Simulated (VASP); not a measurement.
Crystal: HfPd₂, a cell listed in the Materials Project, as set up for an electronic-structure calculation.

```xyz
6
Lattice="3.3993 0.0000 0.0000 0.0000 3.3993 0.0000 0.0000 0.0000 8.7142" Properties=species:S:1:pos:R:3 pbc="T T T"
Hf    0.0000    0.0000    0.0000
Pd    1.6996    1.6996    1.4027
Pd    0.0000    0.0000    2.9543
Hf    1.6996    1.6996    4.3571
Pd    0.0000    0.0000    5.7598
Pd    1.6996    1.6996    7.3114
```

Q: What does its first Brillouin zone look like, and which path through it is standard?

A: It has a body-centred tetragonal lattice (tI; extended symbol tI2). The zone is a truncated octahedron in its combinatorial type: 14 faces (6 with 4 edges, 8 with 6 edges), 36 edges, 24 vertices. Path: Γ–X–P–N–Γ–M–S | S₀–Γ | X–R | G–M.

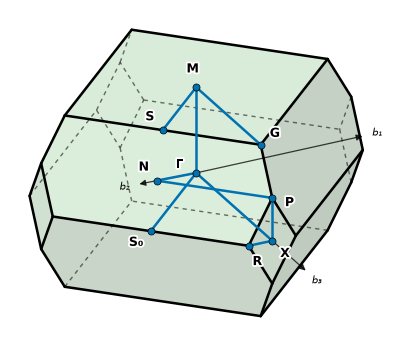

Labels and path follow the convention of Hinuma et al. (2017), as computed by seekpath; the arrows show the directions of the reciprocal primitive vectors b₁, b₂, b₃, in which coordinates are given; lengths include the factor 2π.

| point | k₁ | k₂ | k₃ | length of k (1/Å) |
| --- | --- | --- | --- | --- |
| Γ | 0 | 0 | 0 | 0.000 |
| M | 1/2 | 1/2 | −1/2 | 0.721 |
| X | 0 | 0 | 1/2 | 1.307 |
| P | 1/4 | 1/4 | 1/4 | 1.356 |
| N | 0 | 1/2 | 0 | 0.992 |
| S₀ | −0.288 | 0.288 | 0.288 | 1.065 |
| S | 0.288 | 0.712 | −0.288 | 1.065 |
| R | −0.076 | 0.076 | 1/2 | 1.322 |
| G | 1/2 | 1/2 | −0.076 | 1.322 |

The PBE single point behind this (3 atoms in its input) took 6.2 min of wall time on one MPI rank of Intel Xeon Platinum 8375C (Ice Lake). Launch command: `mpirun -np 1 vasp_std > vasp.out`. The host was shared with other jobs, which can slow a run.
